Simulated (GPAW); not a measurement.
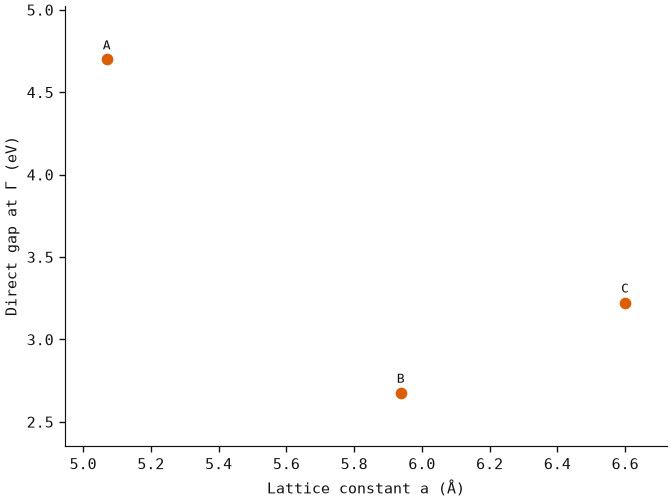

Direct gap at Γ, for three zincblende crystals against the lattice constant, each in its database cell. All by GPAW with PBE, without spin-orbit coupling, no moments; potentials: GPAW PAW data sets (gpaw-data 1.2.1).

### Which letter is which compound? They are CaSe, BeSe and MgSe.

A is BeSe; B is MgSe; C is CaSe.

### How does the value at Γ change from Be to Ca?

BeSe 4.70, MgSe 2.68 and CaSe 3.22 eV: it doesn't move in one direction down the group.

| compound | a (Å) | k mesh | Γ (eV) | smallest gap found (eV) |
| --- | --- | --- | --- | --- |
| BeSe | 5.070 | 9×9×9 | 4.70 | 2.61 |
| MgSe | 5.938 | 8×8×8 | 2.68 | 2.68 |
| CaSe | 6.600 | 7×7×7 | 3.22 | 3.14 |

Spin-orbit coupling is left out, which matters for Se. LDA, GGA and most meta-GGA functionals understate gaps. The usual form of MgSe is rocksalt. The usual form of CaSe is rocksalt. The cells aren't all at rest for this functional, so they lie at different pressures. In BeSe and CaSe the smallest gap is indirect or lies off these points.

Run times: 3 timed runs behind this (PBE single point; inputs of 2 atoms) took 13 to 26 s of wall time each, on one thread of various AMD EPYC and Intel Xeon processors. The hosts were shared with other jobs, which can slow a run.
